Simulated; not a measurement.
## Electronic structure of B$_{13}$C$_{2}$ in real space

```
CELL_PARAMETERS angstrom
5.47910 0.00000 0.00000
-2.73955 4.74504 0.00000
0.00000 0.00000 11.60510
ATOMIC_POSITIONS crystal
B 0.33333 0.66667 0.16667
B 0.00000 0.00000 0.50000
B 0.66667 0.33333 0.83333
B 0.49510 0.50490 0.30820
B 0.16177 0.83823 0.64154
B 0.82844 0.17156 0.97487
B 0.49510 0.99020 0.30820
B 0.16177 0.32354 0.64154
B 0.82844 0.65687 0.97487
B 0.00980 0.50490 0.30820
B 0.67646 0.83823 0.64154
B 0.34313 0.17156 0.97487
B 0.65687 0.82844 0.02513
B 0.32354 0.16177 0.35846
B 0.99020 0.49510 0.69180
B 0.17156 0.82844 0.02513
B 0.83823 0.16177 0.35846
B 0.50490 0.49510 0.69180
B 0.17156 0.34313 0.02513
B 0.83823 0.67646 0.35846
B 0.50490 0.00980 0.69180
B 0.89480 0.10520 0.11475
B 0.56146 0.43854 0.44808
B 0.22813 0.77187 0.78142
B 0.89480 0.78959 0.11475
B 0.56146 0.12293 0.44808
B 0.22813 0.45626 0.78142
B 0.21041 0.10520 0.11475
B 0.87707 0.43854 0.44808
B 0.54374 0.77187 0.78142
B 0.45626 0.22813 0.21858
B 0.12293 0.56146 0.55192
B 0.78959 0.89480 0.88525
B 0.77187 0.22813 0.21858
B 0.43854 0.56146 0.55192
B 0.10520 0.89480 0.88525
B 0.77187 0.54374 0.21858
B 0.43854 0.87707 0.55192
B 0.10520 0.21041 0.88525
C 0.33333 0.66667 0.28910
C 0.00000 0.00000 0.62243
C 0.66667 0.33333 0.95577
C 0.33333 0.66667 0.04423
C 0.00000 0.00000 0.37757
C 0.66667 0.33333 0.71090
```

Space group R-3m; a structure from a database of computed crystals, not necessarily the ambient phase; changed on purpose from its base cell (volume × 0.91, shape and atoms relaxed); computed pressure about 25 GPa in this cell; computed without spin polarisation.

Method: DFT PBEsol, scalar-relativistic, plane waves, PAW.

The density is the valence pseudo-density of a PAW calculation; it isn't the true density close to the nuclei.

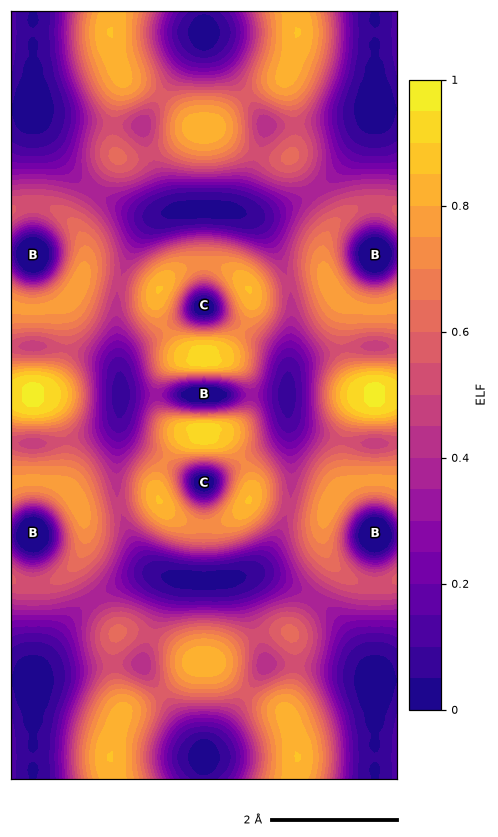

Figure 1. ELF on the (010) plane of the conventional cell.

**What does the map show?**

- The section cuts through B and C sites.
- Atoms just off the plane (B, 0.5 Å away) can leave unmarked features too.
- B–C (1.42 Å): the ELF peaks at about 0.95 between the atoms.

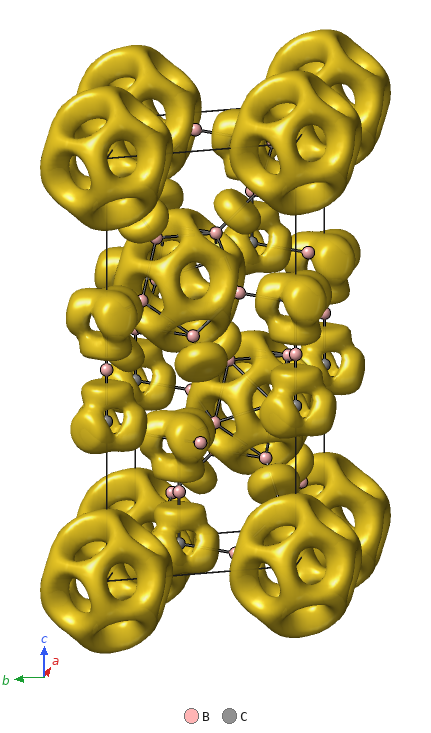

Figure 2. Isosurface of the electron localisation function at 0.7 (yellow), seen at an oblique angle. Core shells and regions of very low density are left out. Sticks mark near contacts.

**Identify the bonds, lone pairs and shells in this picture.**

The ELF exceeds this value in nine regions between bonded B–B atoms, six regions on C in which the atom's valence shell and bonds are merged and three pockets between the atoms, centred on no nucleus (multi-centre or interstitial), counted in one cell of 45 atoms. Any copies at cell faces, edges or corners count once. Along the contacts the grid gives the following. B–B (1.68 Å): the ELF peaks at about 0.95 between the atoms.

**Does the calculation make it a metal, or give it a gap?**

It has no gap at the Fermi level at this level of theory.

The PBEsol fixed-volume relaxation behind this (15 atoms in its input) needed 13 s of wall time on 4 threads of Intel Xeon 6975P-C (Granite Rapids), with a peak memory of 0.68 GiB. Launch command: `dft run input.yaml --threads 4 --pin off --max-ram 10240MiB --backend cpu --events-out ev --progress --plain --runs-dir out`. The host was shared with other jobs. The program was a development build.
